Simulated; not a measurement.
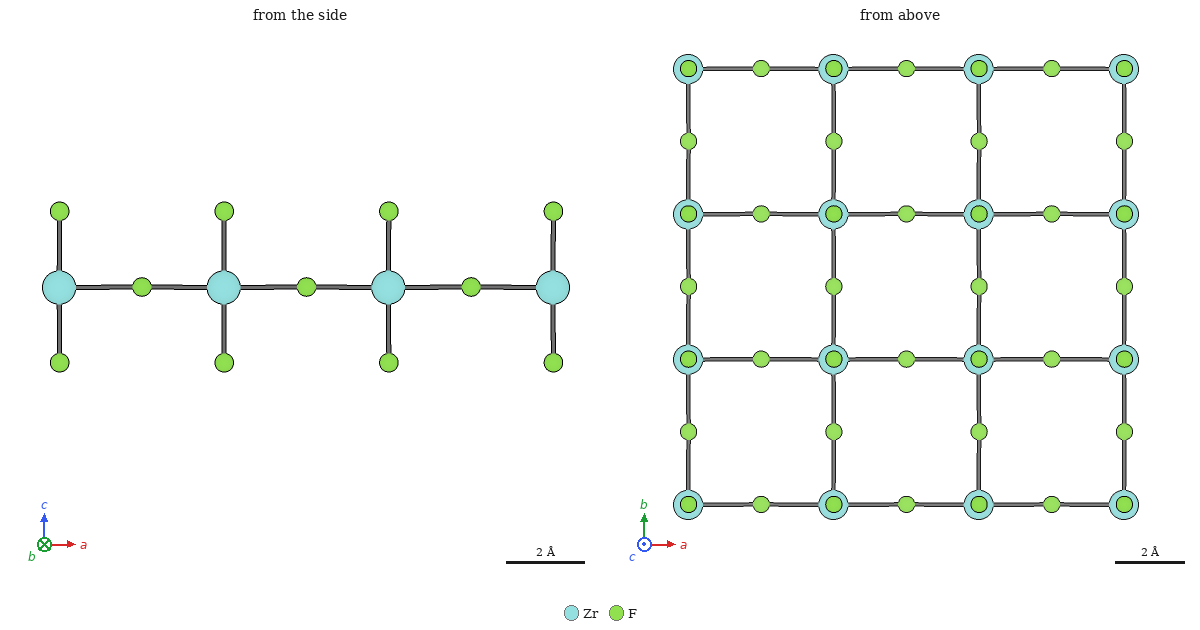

A ball-and-stick picture of a periodic sheet, seen from the side and from above. The surface normal points up in side views; the vacuum is left out. 3×3 cells are drawn in the plane, with atoms at the edges repeated.

The cell holds 1 Zr, 4 F.

> Which elements lie outermost on each side?

The top face ends in F, the bottom face in F. The two faces are alike.

> Give the thickness from the bottom atom to the top atom.

About 3.9 Å from the lowest to the highest atom.

> Count the planes and say what each contains, starting at the top.

Three planes: F / ZrF2 / F.

> How do the atoms link up?

Zr bonds to six F in a distorted octahedral arrangement at about 1.9 to 2.1 Å. The bonds build ZrF4 layers parallel to the surface.

The initial geometry was a structure listed in the Materials Project. The cell was then strained or its atoms displaced on purpose. The program was used for an electronic-structure calculation on it.

At this level of theory the run's own cell isn't at rest (force components up to 1.6 eV/Å), so its distances can differ from those at equilibrium, the more so the softer the solid.

Cost: the LDA single point behind this (5 atoms in its input) needed 16 s of wall time on one thread (processor not recorded). Command: `dft run input.yaml --threads 1 --pin off --max-ram 1228MiB --backend cpu --events-out ev --progress --plain --runs-dir out`. The program was a development build.
